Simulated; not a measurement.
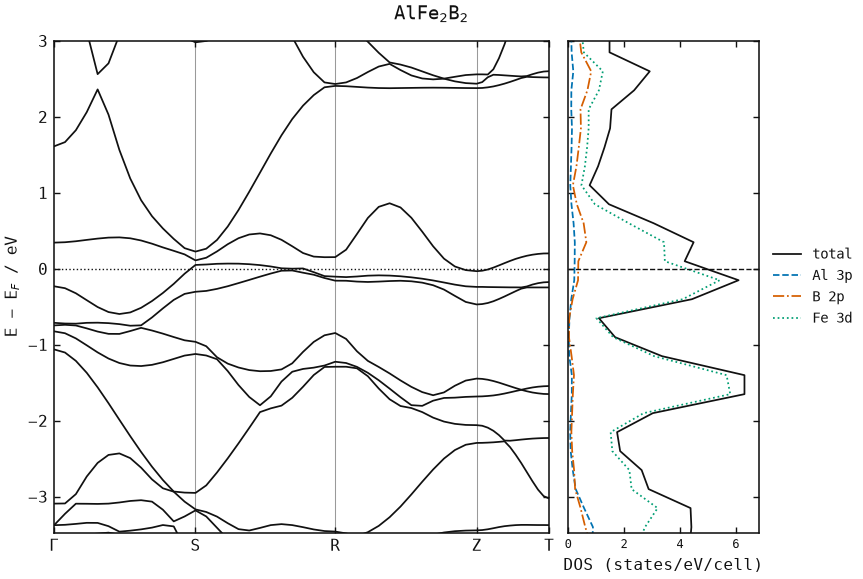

Simulated data, not a measurement (program: the program).

Band structure and density of states. Energies are counted from the Fermi level. The partial curves are projected on Löwdin-orthogonalised atomic shells.

This input was run:

```
crystal:
  lattice:
    - [2.897236, 0.0, 0.0]
    - [1.448618, -5.453501, 0.0]
    - [0.0, 0.0, -2.832384]
  atoms:
    - { symbol: Fe, position: [0.14596, 0.70808, 0.0] }
    - { symbol: Fe, position: [0.85404, 0.29192, 0.0] }
    - { symbol: Al, position: [0.5, 0.0, 0.5] }
    - { symbol: B, position: [0.7068, 0.5864, 0.5] }
    - { symbol: B, position: [0.2932, 0.4136, 0.5] }
  symmetry: { tolerance: 0.0003 }
kpoints:
  mp_grid: { grid: [10, 6, 10], shift: [0, 0, 0] }
  band_path:
    path:
      - [0.0, 0.0, 0.0]
      - [0.5, 0.0, 0.0]
      - [0.5, 0.0, -0.5]
      - [0.0, 0.0, -0.5]
      - [0.0, -0.5, -0.5]
    npoints: 13
magnetization:
  spin_polarized: false
scf:
  occupations: { method: fermi_dirac, width: 0.0647 }
  lower_state_search: "off"
  max_iter: 200
hamiltonian:
  pseudopotentials: { kind: paw }
  xc: pbe
basis:
  ecutwfc: 420
  fft_grid_basis: typed
output:
  forces: true
  stress: true
  eigenvalues: true
  bader: true
  populations: true
  elf: true
  write_potential: true
  volumetric_format: npy
  dos:
    e_range: [-12, 8]
    de: 0.05
    projected: { site_lists: { Al: [Al], B: [B], Fe: [Fe] } }
checkpoint:
  read: saved_state
```

**Does this material conduct, going by its bands?**

A metal: bands cross the Fermi level along this path.

**What is the density of states at the Fermi level?**

The density of states at the Fermi level is about 5.1 per eV and cell (mean within 0.25 eV), or 1 per atom.

**What carries the states at the Fermi level?**

By projected weight, the states within 0.3 eV of the Fermi level are Fe 3d (85 %).

The run has no spin polarisation, so a magnetic state may lie lower.

Time and hardware: the run behind this (5 atoms in its input) took 2 min (wall time) on one thread (processor not recorded). The program was a development build.
